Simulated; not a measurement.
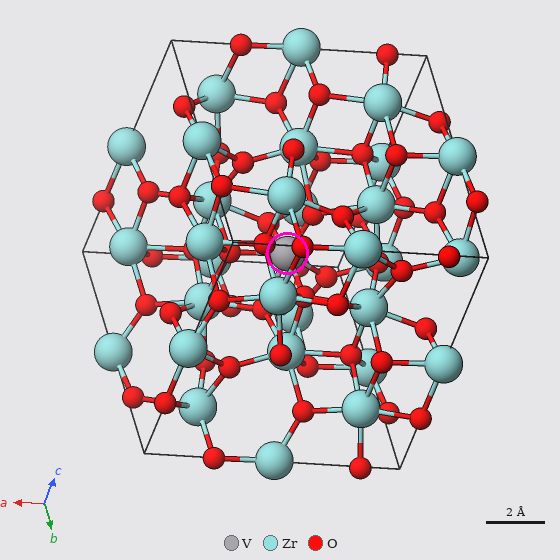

The crystal in a ball-and-stick representation, seen from a general direction. Thin lines show the supercell, with boundary atoms drawn in all their periodic places. The host is ZrO₂, in a cell of 48 sites, and the cell is neutral. A ring marks the defect's site.

Identify the point defect.

Answer. Vanadium on a zirconium site (a substitutional impurity). It is bonded to six O at about 1.7 to 2.2 Å. Not all metal-metal contacts are counted.

Setup: unnamed code, DFT PBE, scalar-relativistic, plane waves, PAW; plane-wave cutoff 420 eV, a 2×2×2 sampling of the Brillouin zone, Gaussian smearing of 0.01 eV, collinear spins.

Is the defect spin-polarised?

Answer. Yes, 1.0 μB in the cell.

The atoms were relaxed in the host's cell with DFT PBE, scalar-relativistic, plane waves, PAW.
